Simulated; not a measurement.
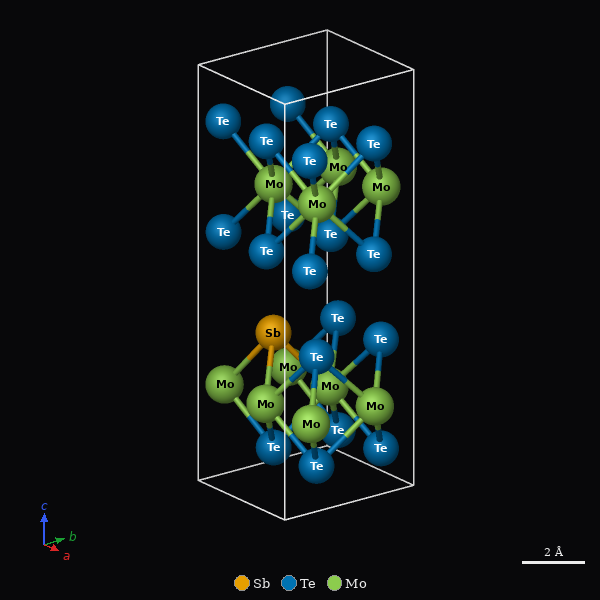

Ball-and-stick drawing of the structure, looking slightly off an axis. The parallelepiped is the supercell. The host is Te2Mo, in a cell of 24 sites, and the cell carries a charge of +1.

> Where does the cell differ from the host, and how?

Antimony on a tellurium site (a substitutional impurity). It is bonded to three Mo in a trigonal pyramidal arrangement at about 2.8 Å.

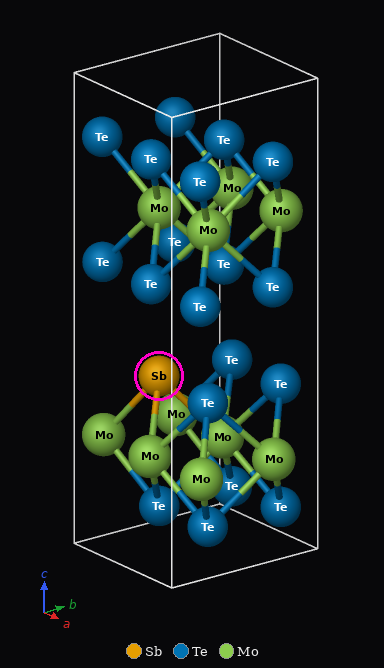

The same cell with a ring at the defect's site.

The atoms were relaxed in the host's cell with the program, DFT PBE+D3(BJ), scalar-relativistic, plane waves, PAW.

Time and hardware: the PBE+D3(BJ) relaxation behind this took 2.3 min of wall time on 4 threads of Intel Xeon 6975P-C (Granite Rapids). Shared machine; development build.
